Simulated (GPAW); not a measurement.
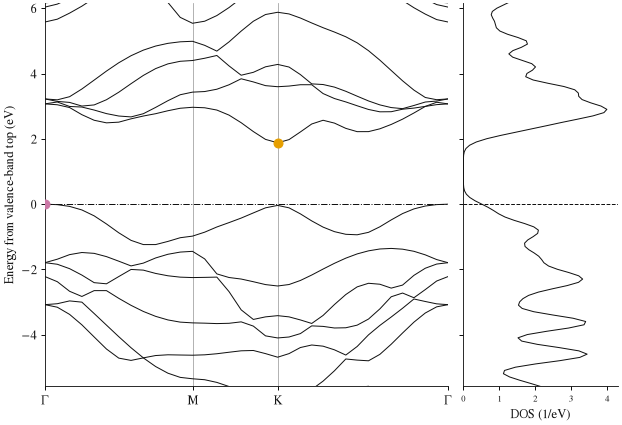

Write a caption that states what the plot shows.

Band structure and density of states of a single 1H layer of WS$_{2}$, 3 atoms in the cell. Computed with GPAW 26.7.0: r2SCAN, GPAW PAW data sets (gpaw-data 1.2.1), no spin polarisation, no spin-orbit coupling, 8×8×2 k mesh, 600 eV cutoff, Fermi-Dirac smearing of 0.05 eV. Energies are counted from the top of the valence band. The DOS curve is built from the levels of the k mesh with Gaussians 0.55 eV wide, which also blur the band edges; ripples of that width can come from the mesh.

A semiconductor. The gap along this path is 1.88 eV, from the valence-band top at Γ to the conduction-band bottom at K; the smallest direct gap, at K, is only slightly larger at 1.92 eV. At K the top valence band lies only 0.04 eV lower. The top valence level at Γ is a single band, not degenerate (spin aside). The top valence band spans 1.2 eV and the lowest conduction band 1.2 eV. The direct gaps are 3.95 eV at M, 1.92 eV at K and 3.07 eV at Γ.

The PAW data sets were made with another functional. Spin-orbit coupling is left out, which matters for W. The measured monolayer has a direct gap at K; the cell width and spin-orbit coupling decide how near Γ comes to the top. LDA, GGA and most meta-GGA functionals understate gaps.

Run time: the r2SCAN band structure behind this (3 atoms in its input) took 8.6 min on one thread of Arm Neoverse V2. The host was shared, so the time is rough.
